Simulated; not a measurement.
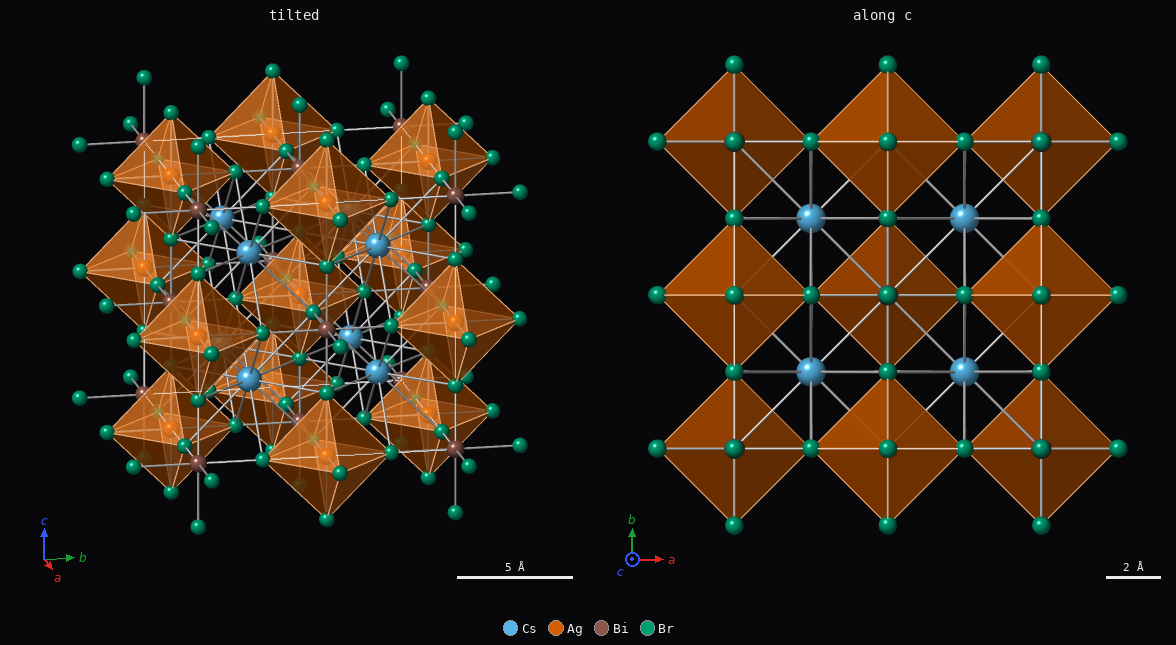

This polyhedral model is shown slightly off an axis and along the c axis. Lines trace the edges of the conventional unit cell. Some atoms of the next cells are drawn as well.

Cs2AgBiBr6, double perovskite (elpasolite, K₂NaAlF₆ type), space group Fm-3m (No. 225), a = 11.484 Å, b = 11.484 Å, c = 11.484 Å, α = 90.00°, β = 90.00°, γ = 90.00°. The initial geometry was a measured structure from the Crystallography Open Database. Earlier steps of the study may have refined or changed the cell and positions. It was run through an electronic-structure code as a DFT input.

This one geometry was computed with an electronic-structure code (DFT, plane waves, PAW) at four levels of theory: PBE, PBE with spin-orbit coupling, LDA and r2SCAN.

Which level gives the highest pressure at this volume, and what does that say about its equilibrium volume?

Highest: PBE (0.0 GPa) and PBE with spin-orbit coupling (0.1 GPa), which points to the largest equilibrium volume. Lowest, with the smallest volume: LDA (-2.9 GPa). Levels within 0.5 GPa of each other can't be told apart.

How does the band gap change with the level of theory?

PBE with spin-orbit coupling: a gap of 1.09 eV, indirect; LDA: a gap of 1.16 eV, indirect; PBE: a gap of 1.33 eV, indirect; r2SCAN: a gap of 1.72 eV, indirect.

Collect the results in a table.

| level | cutoff (eV) | k-mesh of the run's cell | gap (eV) | pressure (GPa) |
| --- | --- | --- | --- | --- |
| PBE | 420 | 4×4×4 | 1.33 | 0.0 |
| PBE with spin-orbit coupling | 420 | 4×4×4 | 1.09 | 0.1 |
| LDA | 420 | 4×4×4 | 1.16 | -2.9 |
| r2SCAN | 500 | 4×4×4 | 1.72 | -0.9 |

Gaps are taken on the k-mesh, the band path or extra points of each run.

Wall times with 10 atoms in the input: LDA single point, 69 s; PBE single point, 71 s; r2SCAN single point, 1.8 min; PBE single point with spin-orbit coupling, 6.1 min. They ran on 2 threads of Arm Neoverse V2. Launch command: `dft run input.yaml --threads 2 --pin off --max-ram 5120MiB --backend cpu --events-out ev --progress --plain --runs-dir out`. This isn't a like-for-like benchmark. The hosts were shared, so the times are rough. The program was a development build.
